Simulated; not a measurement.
Read the following structure.

```yaml
crystal:
  lattice:
    - [3.99957, 0.00000, 0.00000]
    - [0.00000, 3.99957, 0.00000]
    - [0.00000, 0.00000, 7.74890]
  atoms:
    - { symbol: Nb, position: [0.00000, 0.00000, 0.00000] }
    - { symbol: Pd, position: [0.00000, 0.50000, 0.25000] }
    - { symbol: Pd, position: [0.50000, 0.00000, 0.25000] }
    - { symbol: Pd, position: [0.50000, 0.50000, 0.00000] }
    - { symbol: Nb, position: [0.50000, 0.50000, 0.50000] }
    - { symbol: Pd, position: [0.50000, 0.00000, 0.75000] }
    - { symbol: Pd, position: [0.00000, 0.50000, 0.75000] }
    - { symbol: Pd, position: [0.00000, 0.00000, 0.50000] }
```

Q: Work out the structure from the coordinates.

A: It has the composition NbPd₃. The lattice is body-centred tetragonal and the space group I4/mmm (No. 139). Content of the cell: 2 Nb, 6 Pd (Z = 2). The neighbours of Nb are twelve Pd in a cuboctahedral arrangement at 2.78 to 2.83 Å. The neighbours of Pd are eight Pd and four Nb in a cuboctahedral arrangement (2.78 to 2.83 Å to Pd, 2.78 to 2.83 Å to Nb). The bonds build a three-dimensional framework.

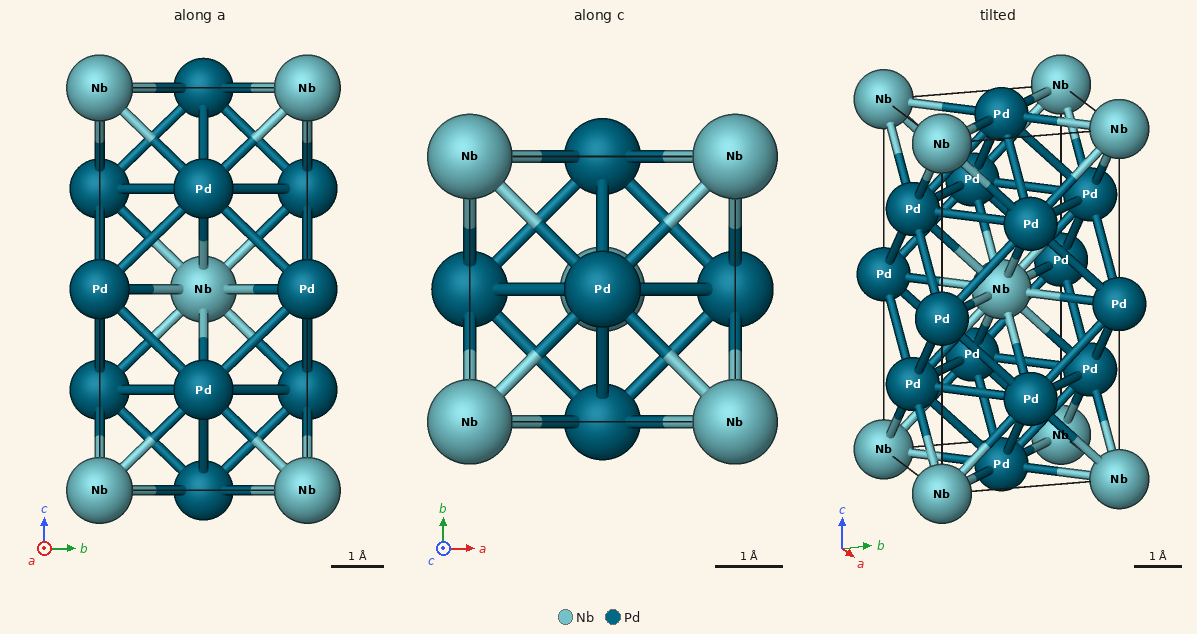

The structure above is drawn in ball-and-stick style and viewed along the a axis, along the c axis and slightly off an axis. Lines trace the edges of the conventional unit cell.

It derives from a structure as deposited in the Crystallography Open Database. The cell was then strained or its atoms displaced on purpose. It was the input of a calculation with the program.

Cost: the PBE single point behind this (4 atoms in its input) took 13 s of wall time on one thread (processor not recorded). Command: `dft run input.yaml --threads 1 --pin off --max-ram 1331MiB --backend cpu --events-out ev --progress --plain --runs-dir out`. The program was a development build.
